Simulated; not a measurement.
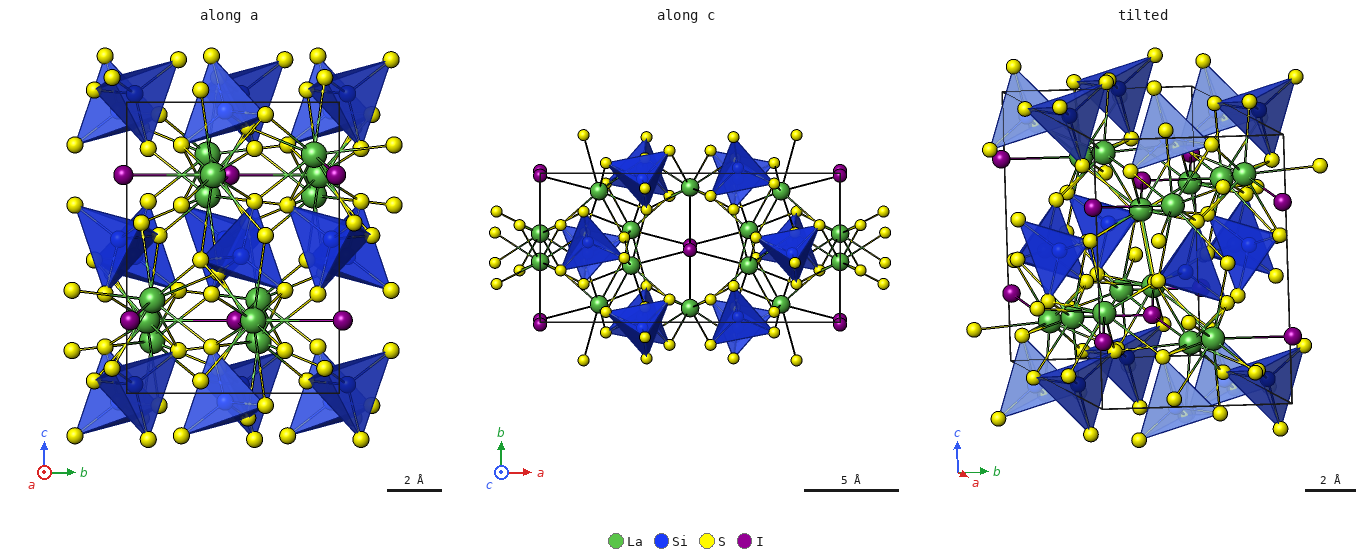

Crystal structure, polyhedral style, seen along the a axis, along the c axis and slightly off an axis. Atoms at the boundary of the conventional unit cell (the box) are drawn once for each face, edge or corner they touch. Some neighbours outside the box are added.

Formula: La₃Si₂S₈I. The symmetry is that of C2/c (No. 15), on a base-centred monoclinic lattice. It has 56 atoms to the cell (12 La, 8 Si, 32 S, 4 I). The polyhedra are SiS4 tetrahedra; they share no atoms with one another. The La atoms are each bonded to eight S and one I (about 2.9 to 3.3 Å to S, 3.3 to 3.5 Å to I). The Si atoms are each bonded to four S in a tetrahedral arrangement at about 2.1 Å. Each S is bonded to three La and one Si (about 2.9 to 3.3 Å to La, 2.1 Å to Si). Each I atom has three La at about 3.3 to 3.5 Å around it. The bonds build a three-dimensional framework.

Its origin is a measured structure from the Crystallography Open Database. Earlier steps of the study may have refined or changed the cell and positions. It was run through an electronic-structure code as a DFT input.

Cost: the run behind this (28 atoms in its input) took 2.1 min on one thread of Intel Xeon Platinum 8488C (Sapphire Rapids), with a peak memory of 1.8 GiB. Command: `dft run input.yaml --threads 1 --pin off --max-ram 3072MiB --backend cpu --events-out ev --progress --plain --runs-dir out`. The host was shared, so the time is rough. The program was a development build.
